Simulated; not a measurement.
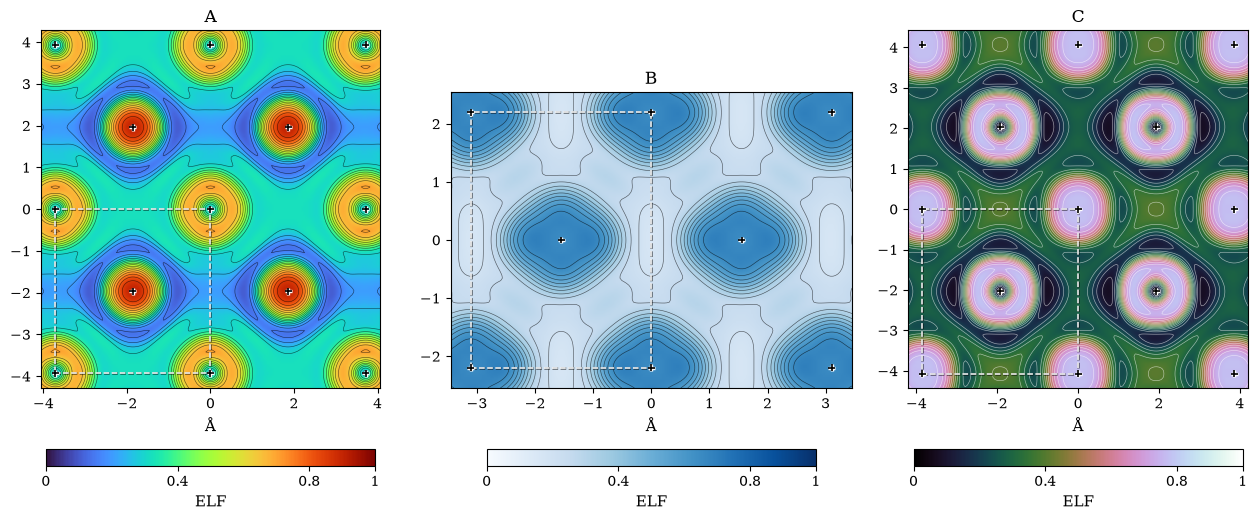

The electron localisation function of 3 systems, each on a plane through atoms (crosses mark nuclei in the plane).

All numbers below come from an electronic-structure code, Kohn-Sham DFT of a periodic cell, HSE06, built-in PAW.

System 1: NbRh, the (110) plane of the conventional cell. Space group P4/mmm; computed pressure about −8 GPa in this cell.

```
CELL_PARAMETERS angstrom
2.87940 0.00000 0.00000
0.00000 2.87940 0.00000
0.00000 0.00000 3.85912
ATOMIC_POSITIONS crystal
Rh 0.50000 0.50000 0.50000
Nb 0.00000 0.00000 0.00000
```

System 2: Pt, the (11̄0) plane of the conventional cell. Space group Im-3m; a cell that goes back to a database of computed crystals (as listed there, or changed since), not necessarily the ambient phase; computed pressure about 8 GPa in this cell.

```yaml
crystal:
  lattice:
    - [3.10376, 0.00000, 0.00000]
    - [0.00000, 3.10376, 0.00000]
    - [0.00000, 0.00000, 3.10376]
  atoms:
    - { symbol: Pt, position: [0.00000, 0.00000, 0.00000] }
    - { symbol: Pt, position: [0.50000, 0.50000, 0.50000] }
```

System 3: MnIr, the (11̄0) plane of the conventional cell. Space group P4/mmm; spin-polarised.

```xyz
2
Lattice="2.7794 0.0000 0.0000 0.0000 2.7794 0.0000 0.0000 0.0000 3.7144" Properties=species:S:1:pos:R:3 pbc="T T T"
Ir    0.0000    0.0000    0.0000
Mn    1.3897    1.3897    1.8572
```

Question: Which map belongs to which system?

Answer: Panel A is system 3, MnIr: the plane holds Ir and Mn. Mn–Ir (2.70 Å): the ELF is about 0.35 at the midpoint. Panel B is system 2, Pt: the plane holds Pt. Pt–Pt (2.69 Å): the ELF is about 0.30 at the midpoint; no shared electron pair shows on this line. Panel C is system 1, NbRh: the plane holds Rh and Nb. Nb–Rh (2.81 Å): the ELF is about 0.30 at the midpoint (no localised pair shows between them).

Cost: 3 timed runs behind this (HSE06 single point) needed 16 to 33 s of wall time each, on one NVIDIA H100 GPU, with 2 threads of AMD EPYC 7R13 (Zen 3). The hosts were shared, so the times are rough. The program was a development build.
